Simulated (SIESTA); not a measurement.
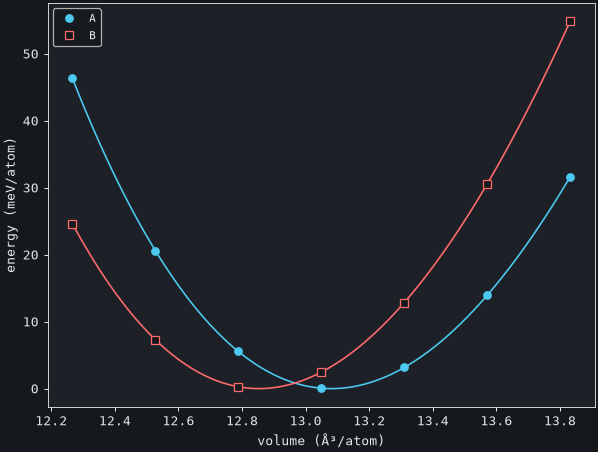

The figure compares two calculations of the energy against volume, each curve from its own zero. The first is for SiRu, space group P2_13 (No. 198).

The cell holds 8 atoms.

Calculation (SIESTA 5.4.2): DFT in numerical atomic orbitals with pseudopotentials, no spin polarisation; energies at scaled volumes of the given cell, shape and fractions fixed, counted from the fit's minimum, third-order Birch-Murnaghan fit. Level: LDA.

- k mesh: 4×4×4
- occupations: Fermi–Dirac
- smearing width: 0.05 eV
- potentials: PseudoDojo 0.4 standard, converted to PSML, two zetas on semicore shells
- program settings: basis DZP, mesh cutoff 800 Ry

In the second, the level changes from LDA to PBEsol.

### Which of A and B is the second calculation, and what did the change do?

A. The equilibrium volume rises from 12.85 to 13.08 Å³/atom (+1.8 %) and the bulk modulus falls from 270 to 260 GPa (−3.7 %).

For both, limits of the calculation: mulliken charges of long orbitals; the atomic fractions, and in a volume scan the shape, are frozen while scaling, which makes layered, chain and framework solids too stiff.

V0 and the bulk modulus come from third-order Birch–Murnaghan fits.

Wall times with 8 atoms in the input: PBEsol single point (7 runs), 3.2 to 4.8 min each; LDA single point (7 runs), 4 to 5.7 min each; PBEsol equation of state, 30 min; LDA equation of state, 34 min. They ran on one thread of Arm Neoverse V2 or Intel Xeon 6975P-C (Granite Rapids). This isn't a like-for-like benchmark. The hosts were shared with other jobs.
